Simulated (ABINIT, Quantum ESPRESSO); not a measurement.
Misses of the computed electronic dielectric constant against measured values for 9 crystals, in order of the measured value (1.93 to 6.52). Calculated with ABINIT, Quantum ESPRESSO for static lattices; spin-orbit coupling is off unless named.

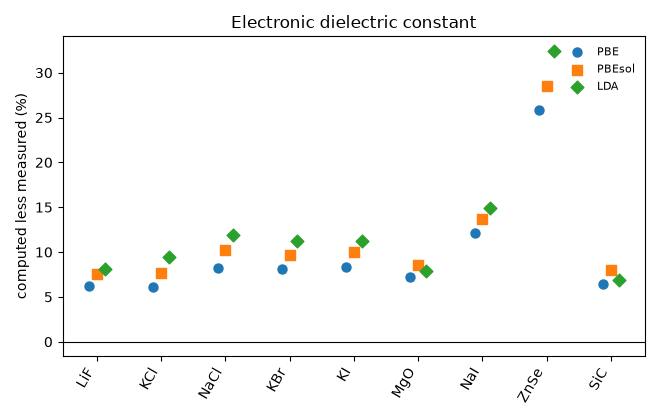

Which level lies closest to the measurements, and where is the worst miss?

PBE lies closest. Mean absolute errors: PBE 9.9, PBEsol 11.5, LDA 12.7 %; mean signed errors: PBE +9.9, PBEsol +11.5, LDA +12.7. The worst miss is LDA on ZnSe (+32.4). Measured values are compiled from printed reference works.

Quantum ESPRESSO was version 7.5.
